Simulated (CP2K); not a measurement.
System: InGaP2, space group R3m (No. 160), 4 atoms in the primitive cell.

Space group R3m:H (No. 160). a = 4.055 Å, b = 4.055 Å, c = 19.903 Å, α = 90.00°, β = 90.00°, γ = 120.00°
```tsv
atom	site	symmetry	x	y	z
In	3a	3m	0.3333	0.6667	0.1664
Ga	3a	3m	0.6667	0.3333	0.3331
P	3a	3m	0.3333	0.6667	0.0367
P	3a	3m	0.6667	0.3333	0.2138
```

CP2K 2026.2; LDA, GTH_POTENTIALS In GTH-PADE-q13, Ga GTH-PADE-q13, P GTH-PADE-q5; TZVP-MOLOPT-PBE-GTH basis, no spin polarisation, no spin-orbit coupling, 8×8×8 k mesh, Fermi-Dirac smearing of 0.026 eV.

Predict the main features of the band structure. The path is Γ–L–B1|B–Z–Γ–X|Q–F–P1–Z|L–P.

The bands leave a gap. The gap along this path is 0.33 eV and direct: both edges lie at Γ. Two bands meet at the valence-band top at Γ: it is doubly degenerate (spin aside). The next level lies only 0.20 eV lower. The top valence band spans 2.0 eV and the lowest conduction band 3.0 eV. The direct gaps are 2.09 eV at F, 2.59 eV at P1 and 0.33 eV at Γ.

The basis of atomic orbitals isn't converged, which shifts gaps and empty levels. Spin-orbit coupling is left out, which matters for In. LDA, GGA and most meta-GGA functionals understate gaps. The cell is at −4 GPa in this functional and basis. The cell comes from a database of computed structures, and whether it is the stable form of this composition wasn't checked. In reduced coordinates of the cell that was run, L is (0, −0.5, 0), B1 is (−0.375, −0.313, 0.187), B is (−0.313, −0.313, −0.187), Z is (0, 0, −0.5), X is (−0.344, −0.344, 0.344), Q is (−0.344, −0.313, 0), F is (−0.5, 0, 0), P1 is (−0.469, 0, −0.187) and P is (0, −0.469, −0.344).

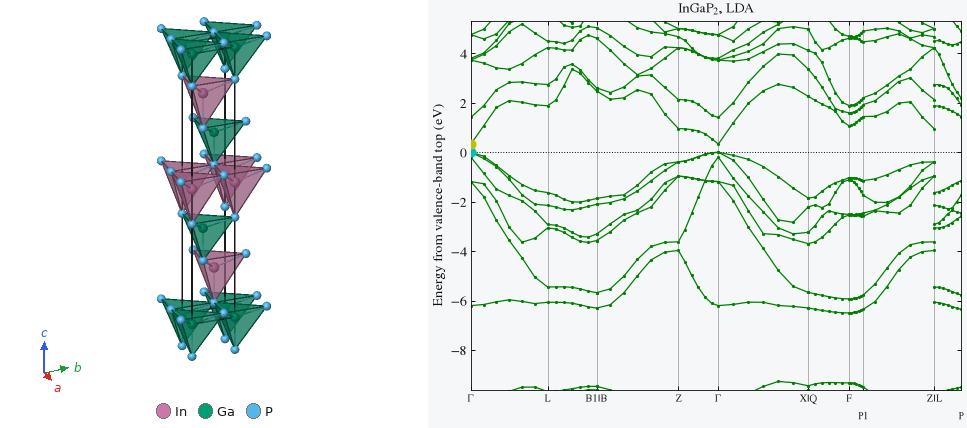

Band structure, beside the structure. Energies are counted from the top of the valence band. The path has few k points, so lines between them are rough.

Time and hardware: the LDA band structure behind this (4 atoms in its input) took 46 s on 4 MPI ranks of Arm Neoverse V2. Launch command: `OMP_NUM_THREADS=1 mpirun -n 4 cp2k.psmp -i ingap2_bands.inp -o ingap2_bands.out`. The host was shared, so the time is rough.
